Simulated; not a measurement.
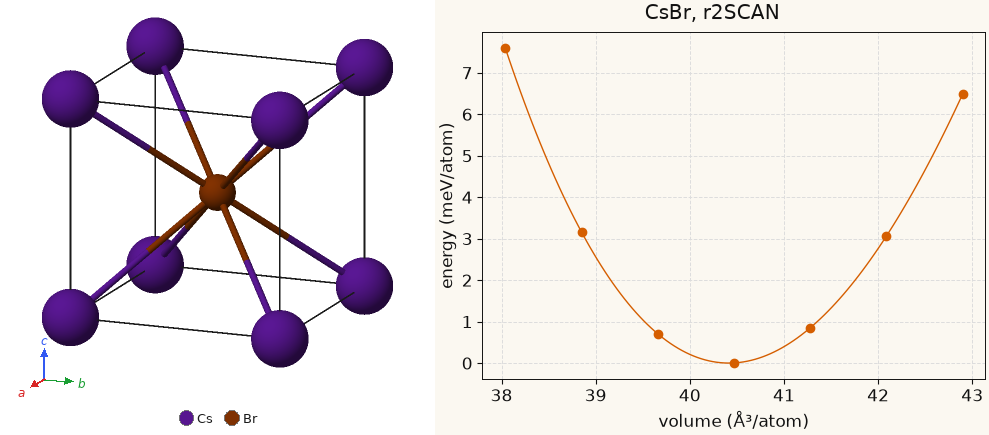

The plot gives the computed energy against volume for CsBr, space group Pm-3m (No. 221). The conventional cell is drawn beside the plot.

Cell as given: a = 4.326 Å, b = 4.326 Å, c = 4.326 Å, α = 90.00°, β = 90.00°, γ = 90.00°; 2 atoms.

Calculation: plane-wave DFT, no spin polarisation; energies at scaled volumes of the given cell, shape and fractions fixed, counted from the fit's minimum, third-order Birch-Murnaghan fit. Level: r2SCAN.

k mesh 6×6×6; occupations Fermi–Dirac; smearing width 0.05 eV; potentials built-in PAW; wave cutoff 500 eV; density cutoff 2000 eV.

### How stiff is the solid, and where is its volume at rest?

A third-order Birch–Murnaghan fit gives V0 = 40.41 Å³/atom, B0 = 15.4 GPa and B′ = 5.2.

Run time: the r2SCAN equation of state behind this (2 atoms in its input) took 62 s (wall time) on 2 threads of Intel Xeon at 2.5 GHz (Skylake/Cascade Lake). The host was shared with other jobs. The program was a development build.
